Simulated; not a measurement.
A structure file:

```
CELL_PARAMETERS angstrom
4.01000 0.00000 0.00000
-2.00500 3.47276 0.00000
0.00000 0.00000 5.20100
ATOMIC_POSITIONS crystal
Te 0.33333 0.66667 0.25000
Te 0.66667 0.33333 0.75000
Pt 0.00000 0.00000 0.00000
```

**Before looking at a picture, describe the arrangement of atoms.**

The stoichiometry is Te₂Pt. Space group P-3m1 (No. 164), lattice primitive hexagonal. Its structure type: cadmium iodide (CdI₂, 1T) type. Counting shared atoms by their share gives 2 Te, 1 Pt, or 3 atoms. The neighbours of Te are three Pt in a trigonal pyramidal arrangement at 2.66 Å. The coordination shell of Pt holds six Te in a distorted octahedral arrangement at 2.66 Å. The contacts within bonding distance build Te2Pt layers parallel to (001).

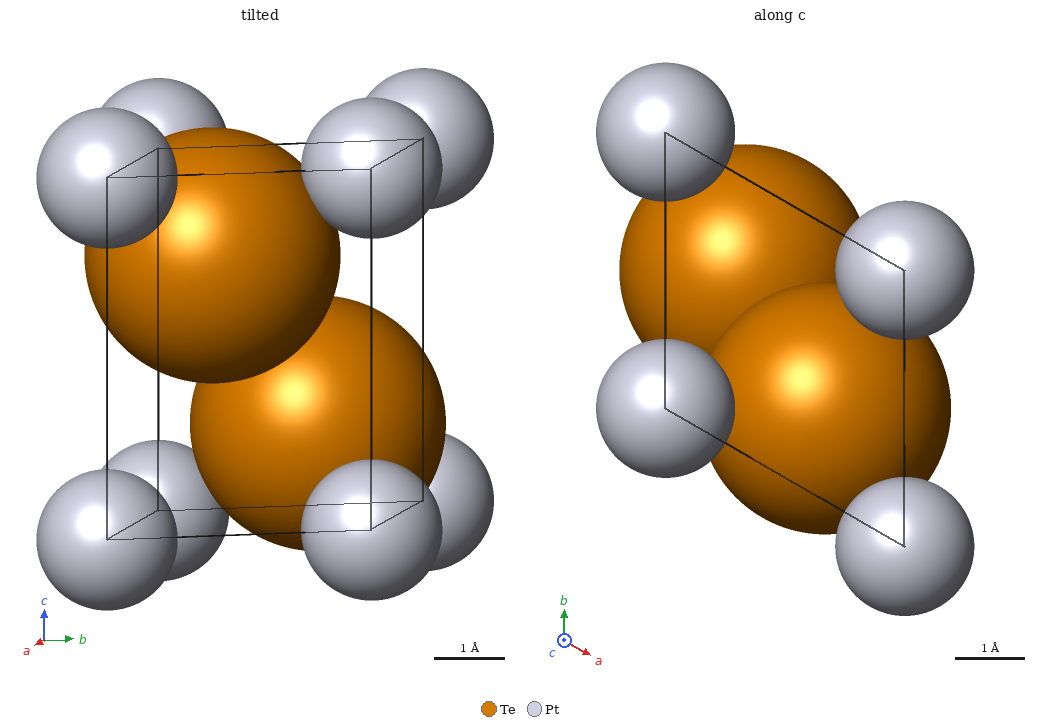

The crystal in a space-filling representation, seen slightly off an axis and along the c axis. The parallelepiped is the conventional unit cell. Colours: tellurium orange, platinum light grey.

Origin of the cell: a structure as deposited in the Crystallography Open Database. Earlier steps of the study may have refined or changed the cell and positions. An electronic-structure calculation with the program was run on it.

At this level of theory the cell isn't at rest (compressed, at 5 GPa and forces up to 1.0 eV/Å), so its distances can differ from those at equilibrium, the more so the softer the solid.

The PBE+D3(BJ) single point behind this (3 atoms in its input) took 14 s on one thread of Arm Neoverse V2. The command was `dft run input.yaml --threads 1 --pin off --max-ram 2560MiB --backend cpu --events-out ev --progress --plain --runs-dir out`. The host was shared with other jobs. The program was a development build.
